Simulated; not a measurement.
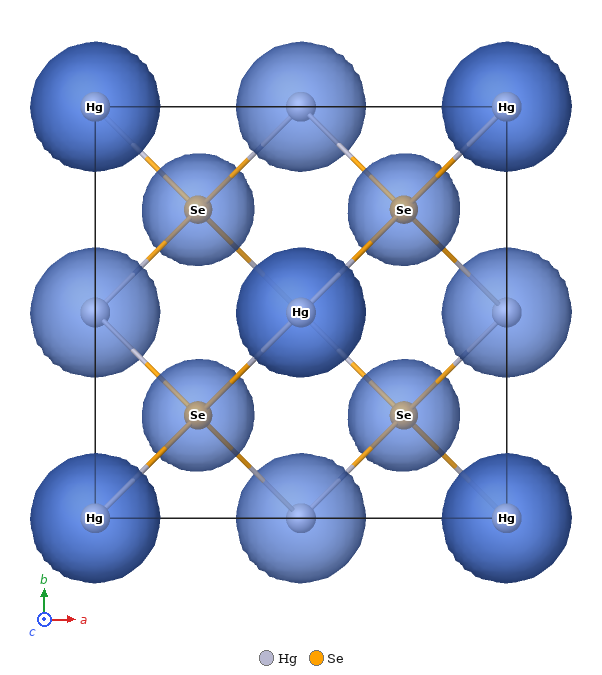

Figure. HgSe. Isosurface of the valence electron density at 0.8 e/Å³ (blue), seen along the c axis. Sticks mark near contacts.

Space group F-43m; changed on purpose from its base cell (volume × 1.03).

The calculation used an electronic-structure code, DFT PBE, scalar-relativistic, plane waves, PAW.

The density is the valence pseudo-density of a PAW calculation; it isn't the true density close to the nuclei.

```
CELL_PARAMETERS angstrom
6.32224 0.00000 0.00000
0.00000 0.00000 -6.32224
0.00000 6.32224 0.00000
ATOMIC_POSITIONS crystal
Hg 0.50000 0.50000 0.00000
Hg 0.00000 0.50000 0.50000
Hg 0.00000 0.00000 0.00000
Hg 0.50000 0.00000 0.50000
Se 0.25000 0.75000 0.25000
Se 0.75000 0.75000 0.75000
Se 0.75000 0.25000 0.25000
Se 0.25000 0.25000 0.75000
```

### How is the density connected at this value?

At this value the density breaks into separate islands; it holds about 75 % of the electrons treated as valence (semicore included). It bridges none of the near contacts. It is pinched off along the sampled Hg–Se (2.74 Å) contacts. On the grid the lowest density along these lines, outside the cores, is 0.36 e/Å³ (Hg–Se, 2.74 Å).

### Does the calculation make it a metal, or give it a gap?

It has no gap at the Fermi level at this level of theory.

Time and hardware: the PBE single point behind this (2 atoms in its input) needed 12 s of wall time on one thread of Arm Neoverse V1. The command was `dft run input.yaml --threads 1 --pin off --max-ram 2560MiB --backend cpu --events-out ev --progress --plain --runs-dir out`. The host was shared with other jobs. The program was a development build.
